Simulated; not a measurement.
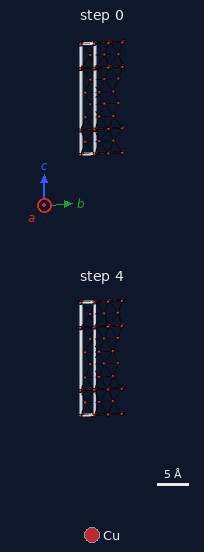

The structure of a crystal of Cu (a generated structure, set up in R-3m) before (top) and after (bottom) a relaxation, at one scale.

Style: ball-and-stick. Shown: the conventional cell (3 times the calculation's cell), repeated 1 × 3 × 1 with one cell outlined, from a free direction. Lengths and directions refer to the drawn axes.

Case: K → Cu on all its sites, cell and atoms relaxed.

Level of theory: DFT PBE, scalar-relativistic, plane waves, PAW.

The input:
```yaml
crystal:
  lattice:
    - [1.301146577, 0.7512173265, 6.1455243341]
    - [-1.301146577, 0.7512173265, 6.1455243341]
    - [0.0, -1.5024346529, 6.1455243341]
  atoms:
    - { symbol: Cu, position: [0.0, 0.0, 0.0] }
    - { symbol: Cu, position: [0.7775131554, 0.7775131554, 0.7775131554] }
    - { symbol: Cu, position: [0.2224868446, 0.2224868446, 0.2224868446] }
basis:
  ecutwfc: 420
kpoints:
  mp_grid: { grid: [18, 18, 18] }
hamiltonian:
  xc: pbe
scf:
  occupations: { method: gaussian, width: 0.1 }
output:
  forces: true
  stress: true
  eigenvalues: true
relax:
  adjacent_minimum: "off"
  f_tol: 0.01
  max_steps: 60
  cell: { stress_tol: 0.1 }
```

What changed between the two?

Answer. No atom moves by more than 0.005 Å relative to the cell. The drawn cell changes as follows: a = b 2.602 → 2.568 Å (−1.3 %), c 18.437 → 18.847 Å (+2.2 %); the volume changes by −0.4 %. Some distances before and after: Cu1–Cu1 2.602 → 2.568 Å, Cu1–Cu2 2.536 → 2.563 Å, Cu2–Cu3 2.548 → 2.572 Å. The space group stays R-3m (No. 166). After 3 accepted moves (4 points after the start) the energy has fallen by 15.3 meV per cell of the calculation. The largest force component goes from 0.021 to 0.0066 eV/Å. The pressure goes from −0.39 to −0.02 GPa. The SCF was repeated once at an unchanged geometry on a basis and grid sized afresh for the cell, which shifted the energy by 0.2 meV per cell of the calculation at most.

Run time: the PBE cell relaxation behind this (3 atoms in its input) took 89 s on one thread (processor not recorded). The program was a development build.
